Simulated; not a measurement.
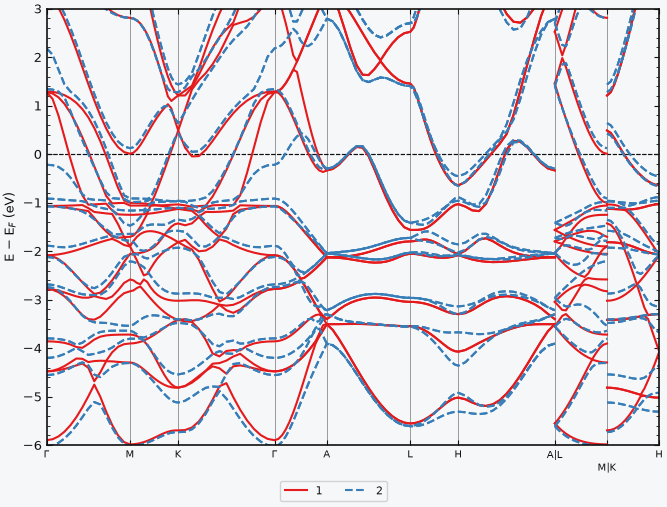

Band structures of NiAs-type RhBi, space group P6_3/mmc, 4 atoms in the cell (a = 4.094 Å, c = 5.663 Å (hexagonal axes)), by two methods on the same cell. Each is counted from its own Fermi level.

Which curve is which? The methods: PBEsol, PBEsol+SOC.

Answer. 1 is PBEsol; 2 is PBEsol+SOC. PBEsol gives a metal and PBEsol+SOC gives a metal. Spin-orbit coupling splits levels that are degenerate without it.

Settings. PBEsol: built-in PAW, no spin polarisation, no spin-orbit coupling, 6×6×4 k mesh, 420 eV cutoff, Fermi-Dirac smearing of 0.05 eV. PBEsol+SOC: built-in PAW, spin-orbit coupling, no magnetisation, 8×8×5 k mesh, 420 eV cutoff, Fermi-Dirac smearing of 0.05 eV.

Bands are joined in order of energy. The PAW data sets were made with another functional.

Wall times with 4 atoms in the input: PBEsol band structure, 14 s; PBEsol band structure with spin-orbit coupling, 1.8 min. They ran on one thread of Intel Xeon at 2.3 GHz. This isn't a like-for-like benchmark. The hosts were shared, and the program was a development build.
